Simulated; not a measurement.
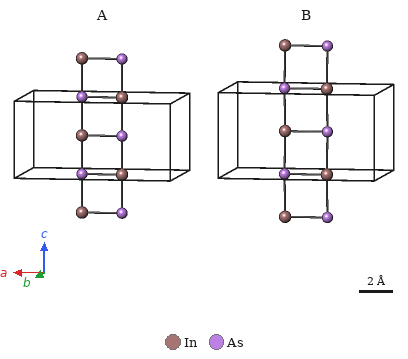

Two geometries of a wire of composition InAs, drawn at one scale. One is the start of a relaxation, the other its converged end. The picture is a ball-and-stick view of the cell of the calculation, with the vacuum cut short, seen from a free direction.

Theory: DFT PBE, scalar-relativistic, plane waves, PAW. Set-up: plane-wave cutoff 420 eV; k-point mesh 1 × 1 × 14; occupations gaussian; smearing width 0.05 eV; collinear spin; cell relaxed at fixed a, b, alpha, beta, gamma; force threshold 0.01 eV/Å; at most 45 steps.

Q: Which geometry has the lower energy?

A: Structure B is the relaxed one. Case: ladder chain of atoms. The largest moves relative to the layer's centre, 0.088 Å, are those of As atoms. By element the largest moves are As 0.088 Å, In 0.054 Å. Along the periodic axis the drawn cell goes c 4.822 → 5.360 Å (+11.2 %). Near-neighbour distances that change, for instance: As–In 2.411 → 2.680 Å, As–In 2.531 → 2.674 Å. After 8 accepted moves (9 points after the start) the energy has fallen by 1.000 eV per cell of the calculation. Largest force component: 1.3 eV/Å at the start, 0.0037 eV/Å at the end. At 1 point the geometry stayed and the basis and grid were re-selected for the new cell (energy shift of 3.5 meV per cell of the calculation at most each time).

Limits of the set-up: the k-point mesh may be coarse for a cell with partly filled bands.

Cost: a run of the PBE cell relaxation behind this (4 atoms in its input) took 2.3 min (wall time) on 2 threads of AMD EPYC 7R13 (Zen 3), with a peak memory of 1 GiB. The command was `dft run input.yaml --threads 2 --pin off --max-ram 5120MiB --backend cpu --events-out ev --progress --plain --runs-dir out`. The host was shared, so the time is rough. The program was a development build.
